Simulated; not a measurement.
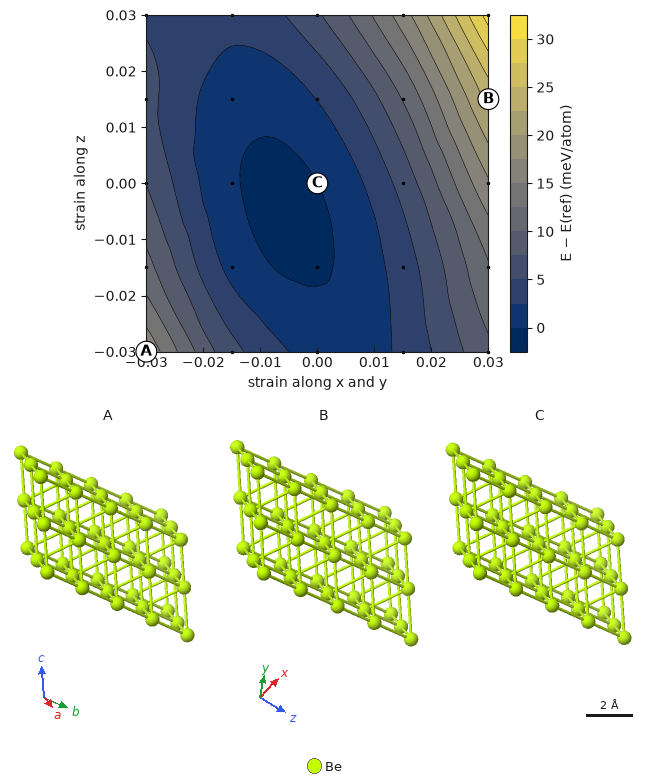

A scan of crystalline Be (Im-3m): the cell is strained equally along x and y and separately along z, with the atoms kept at their fractional coordinates. x, y and z are the Cartesian axes of the input. The map is interpolated between the computed points (dots). The lettered frames are marked on it. The picture is a ball-and-stick view of the cell of the calculation, repeated 2 × 4 × 2 with one cell outlined, seen slightly off an axis.

All numbers below come from DFT PBEsol, scalar-relativistic, plane waves, PAW. Set-up: plane-wave cutoff 420 eV; k-point mesh 26 × 26 × 26; occupations gaussian; smearing width 0.15 eV; no spin polarisation. Energies (free energies at the smearing named) are counted from the cell as listed in its source, which wasn't relaxed.

### What does the map show?

In pairs of (strain along x and y; strain along z): the lowest computed point lies at (0.000, −0.015) (−0.3 meV/atom), the highest at (0.030, 0.030) (31.0 meV/atom). The valley is tilted: raising the in-plane strain is made harder by raising the strain along z (cross term 0.65 of the geometric mean of the two curvatures). Over the ranges scanned the energy rises more along the first axis, the in-plane strain. The pressure runs from −11.0 GPa at (0.030, 0.030) to 10.7 GPa at (−0.030, −0.030). The frames lie at A (−0.030, −0.030): 16.9 meV/atom, B (0.030, 0.015): 23.3 meV/atom, C (0.000, 0.000): 0.0 meV/atom.

Run times: 25 of the runs behind this (PBEsol single point) needed 0.88 to 2.8 s of wall time each (median 2.2 s), on one thread (processor not recorded). The program was a development build.
